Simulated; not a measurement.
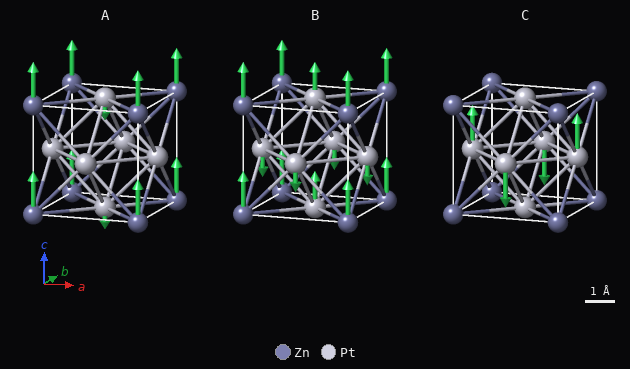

Three optical modes of a crystal of ZnPt3 at the zone centre, in no order (one member of each degenerate set). Displacements are drawn as green arrows; their common scale and sign are arbitrary. The picture is a ball-and-stick view of the cell of the calculation, seen slightly off an axis.

All numbers below come from DFT LDA, scalar-relativistic, plane waves, PAW. Settings: plane-wave cutoff 420 eV; k-point mesh 12 × 12 × 12; occupations fermi dirac; smearing width 0.15 eV; no spin polarisation.

The frequencies depend somewhat on the k-mesh and the smearing.

### Rank the modes by frequency, softest first.

C (112 cm⁻¹), A (138 cm⁻¹), B (202 cm⁻¹). C, T₂u: The Zn atoms stay at rest; all motion is along c; atoms of one kind move against one another, with no net shift of their sublattice. A, T₁u: All motion is along c; the kinetic energy is shared as Zn 69 %, Pt 31 %. B, T₁u: All motion is along c; the kinetic energy is shared as Pt 79 %, Zn 21 %. The crystal is metallic in this run.

Time and hardware: a run of the LDA phonon calculation behind this took 8.1 min on one thread of Arm Neoverse V2, with a peak memory of 1.9 GiB. The host was shared, so the time is rough. The program was a development build.
